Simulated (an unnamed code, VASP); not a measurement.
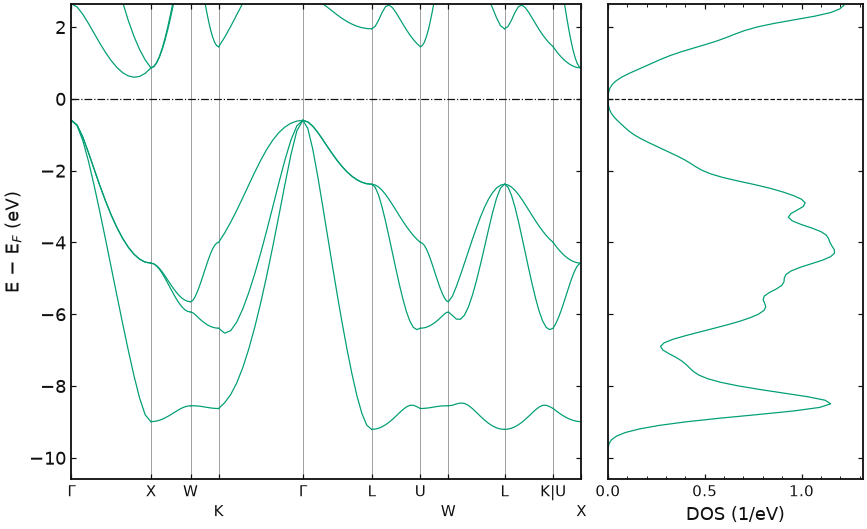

Band structure and density of states. Energies are counted from the Fermi level, put mid-gap where there is a gap. The DOS curve is built from the levels of the k mesh with Gaussians 0.55 eV wide, which also blur the band edges; ripples of that width can come from the mesh.

Which of these calculations gave it?
A. bcc Sn, space group Im-3m (No. 229), 1 atom in the primitive cell (cubic a = 3.789 Å); SCAN+rVV10
B. bcc W, space group Im-3m (No. 229), 1 atom in the primitive cell (cubic a = 3.165 Å); PBEsol
C. YbSn₃, space group Pm-3m, 4 atoms in the cell (cubic a = 4.861 Å); PBEsol
D. zincblende BAs, space group F-43m (No. 216), 2 atoms in the primitive cell (cubic a = 4.816 Å); PBE

Answer. D. The material is gapped. The gap along this path is 1.20 eV and indirect, from the valence-band top at Γ to the conduction-band bottom between Γ and X; the smallest direct gap is 3.25 eV, at Γ. Three bands meet at the valence-band top at Γ: it is triply degenerate (spin aside). The direct gaps are 5.45 eV at K, 4.33 eV at L and 5.45 eV at U. A face-centred cubic lattice: the path Γ–X–W–K–Γ–L–U–W–L–K|U–X runs through the special points of its Brillouin zone.

Method: PBE, VASP PAW PBE potentials, release 64 (B, As), no spin polarisation, no spin-orbit coupling, 12×12×12 k mesh, 600 eV cutoff (VASP 6.6.1).

Spin-orbit coupling is left out, which matters for As. LDA, GGA and most meta-GGA functionals understate gaps. The cell was derived from a database entry in an earlier step, so it needn't be the measured one.

Wall times: PBEsol band structure in the unnamed code (2 runs), 24 to 62 s each on 1 to 4 threads. Between them, the runs used 1 to 4 threads or MPI ranks of various AMD EPYC, Arm Neoverse and Intel Xeon processors. The hosts were shared with other jobs. One program was a development build of the unnamed code.
